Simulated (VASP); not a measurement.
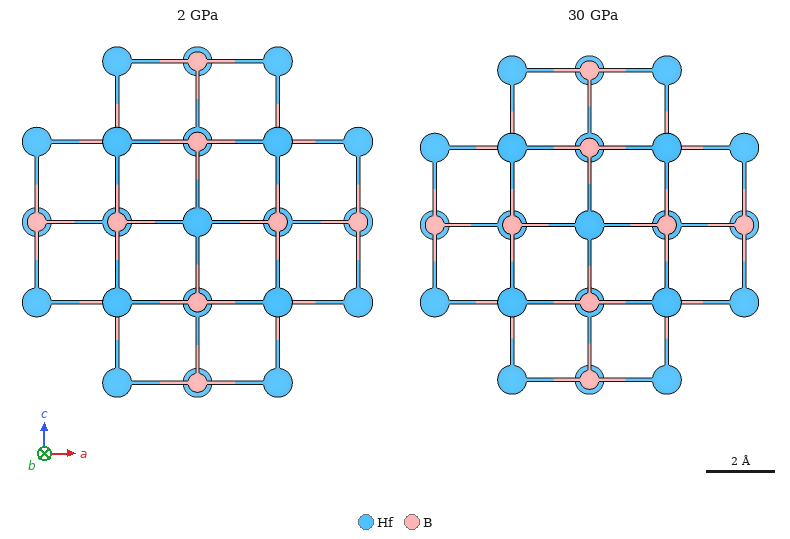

Crystalline HfB (set up in Fm-3m), relaxed (cell and atoms) at several target pressures. The picture shows the first and the last member. The picture is a ball-and-stick view of the conventional cell (4 times the calculation's cell), seen along the b axis. Lengths and directions refer to the drawn axes.

Computed with VASP 6.6.1: LDA, VASP PAW LDA potentials, recommended. Set-up: plane-wave cutoff 600 eV; k-point mesh 10 × 10 × 10; occupations fermi-dirac; smearing width 0.05 eV; no spin polarisation.

```
pressure (GPa)  volume (Å³/atom)  a (Å)
             2            13.320  4.741
             5            13.123  4.717
            10            12.824  4.681
            20                 ?      ?
            30            11.885  4.564
```

Question: One row is withheld. What does the calculation give there?

Answer: A parabola through three neighbouring rows (5, 10, 30) gives, with Lagrange weights, (−0.8000)(13.123) + (1.5000)(12.824) + (0.3000)(11.885) = 12.303 Å³/atom. The calculation gives 12.313 Å³/atom (a = 4.618 Å). The estimate is 0.010 Å³/atom too low. From the first member to the last: Hf–Hf 3.352 → 3.227 Å, B–Hf 2.370 → 2.282 Å.

The whole series:

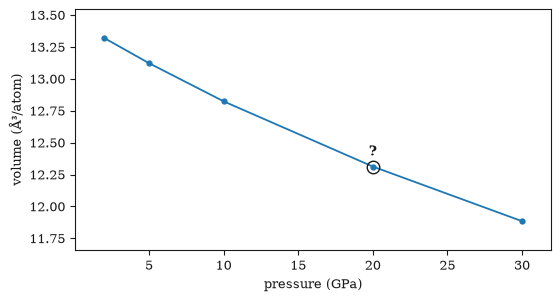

Timing: 5 timed runs behind this (LDA cell relaxation; inputs of 2 atoms) needed 18 to 32 s of wall time each (median 29 s), on one MPI rank of Intel Xeon Platinum 8488C (Sapphire Rapids). Launch command: `mpirun -np 1 vasp_std > vasp.out`. The hosts were shared with other jobs, which can slow a run.
